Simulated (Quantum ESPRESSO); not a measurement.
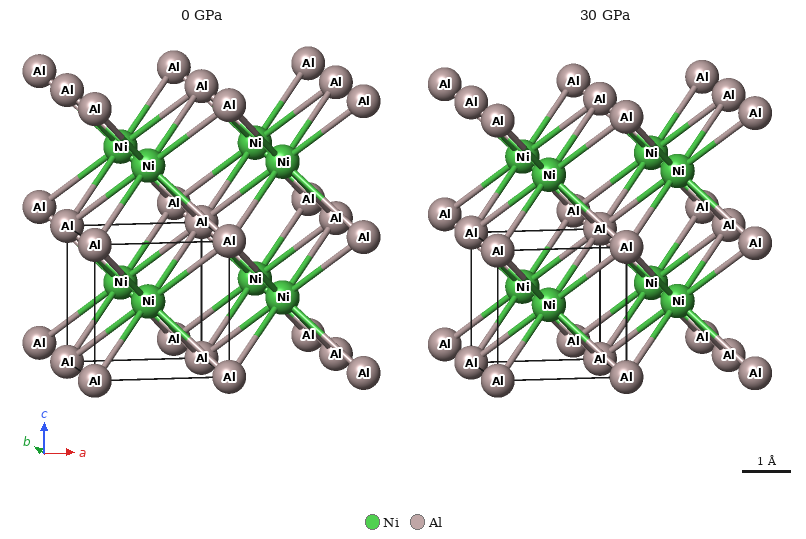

A crystal of AlNi (set up in Pm-3m), relaxed (cell and atoms) at several target pressures. The picture shows the first and the last member. Style: ball-and-stick. Shown: the cell of the calculation, repeated 2 × 2 × 2 with one cell outlined, slightly off an axis.

Computed with Quantum ESPRESSO 7.5: PBEsol, GBRV 1.5 PBEsol. (plane-wave cutoff 707.5 eV; k-point mesh 9 × 9 × 9; occupations fermi-dirac; smearing width 0.05 eV; collinear spin)

```
pressure (GPa)  volume (Å³/atom)  a (Å)
             0            11.718  2.862
             2                 ?      ?
             5            11.404  2.836
            10            11.129  2.813
            20            10.667  2.774
            30            10.287  2.740
```

Estimate the missing row from the others, and compare with the calculation.

Answer. Murnaghan's form V = V₀(1 + B′P/B₀)^(−1/B′), with V₀ = 11.718 Å³ from the row at zero pressure, fits the other rows with B₀ = 174 GPa and B′ = 4.11 (largest miss 0.002 Å³). At 2 GPa it gives 11.718 × (1 + 4.11 × 2/174)^(−1/4.11) = 11.587 Å³ per atom. The calculation gives 11.587 Å³/atom (a = 2.851 Å). The estimate is right to the digits shown. From the first member to the last: Al–Ni 2.478 → 2.373 Å.

The whole series:

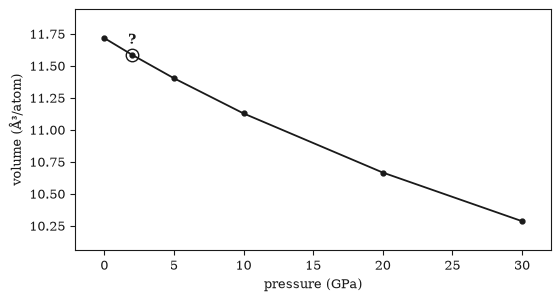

Whether another phase lies lower wasn't checked.

Limits of the set-up: only the magnetic order of this start and cell was tried (total moment 0.0 μB per cell).

Timing: 6 timed runs behind this (PBEsol cell relaxation; inputs of 2 atoms) took 57 to 64 s of wall time each (median 61 s), on 2 MPI ranks of Arm Neoverse V2. Launch command: `OMP_NUM_THREADS=1 mpirun -n 2 pw.x -nk 2 -in pw.in > pw.out`. The hosts were shared, so the times are rough.
